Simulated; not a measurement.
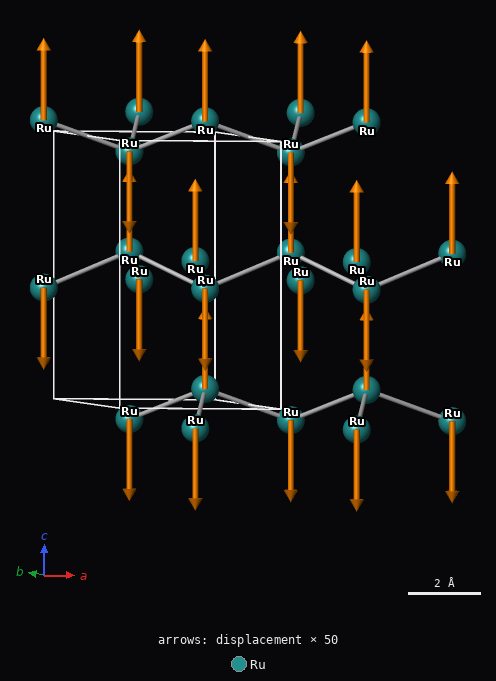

This is a relaxation of solid Ru (a generated structure, set up in P6_3/mmc) (coarse preliminary run). The starting structure is drawn; orange arrows show the displacements (the part carried along by the change of the cell is left out), 50 times their true length.

Style: ball-and-stick. Shown: the cell of the calculation, repeated 2 × 1 × 1 with one cell outlined, from a free direction.

Case: Ge → Ru on all its sites, cell and atoms relaxed.

Level of theory: DFT r2SCAN, scalar-relativistic, plane waves, PAW. (plane-wave cutoff 500 eV; k-point mesh 6 × 6 × 4; occupations gaussian; smearing width 0.1 eV; no spin polarisation; cell and atoms relaxed; force threshold 0.05 eV/Å; at most 60 steps)

Question: Describe the change and its energy.

Answer: Over 8 accepted moves (9 points after the start) the energy falls by 1940 meV per atom. Largest force component: 0.37 eV/Å at the start, 0.0065 eV/Å at the end. The pressure goes from −25.49 to −0.09 GPa. At 1 point the geometry stayed and the basis and grid were re-selected for the new cell (energy shift of 1.9 meV per atom at most each time). The largest moves relative to the cell, 0.046 Å, are those of Ru atoms. The volume changes by −41.8 %, with a = b 4.559 → 3.672 Å (−19.5 %), c 7.534 → 6.753 Å (−10.4 %). Some distances before and after: Ru–Ru 2.798 → 2.320 Å, Ru–Ru 2.818 → 2.433 Å. Bond angles that change, for instance: Ru–Ru–Ru 109.1° → 104.6°, Ru–Ru–Ru 109.8° → 114.0°. The space group stays P6_3/mmc (No. 194).

Timing: the r2SCAN cell relaxation behind this (4 atoms in its input) took 57 s on one thread of Intel Xeon 6975P-C (Granite Rapids), with a peak memory of 0.82 GiB. The command was `dft run input.yaml --threads 1 --pin off --max-ram 2560MiB --backend cpu --events-out ev --progress --plain --runs-dir out`. The host was shared, so the time is rough. The program was a development build.
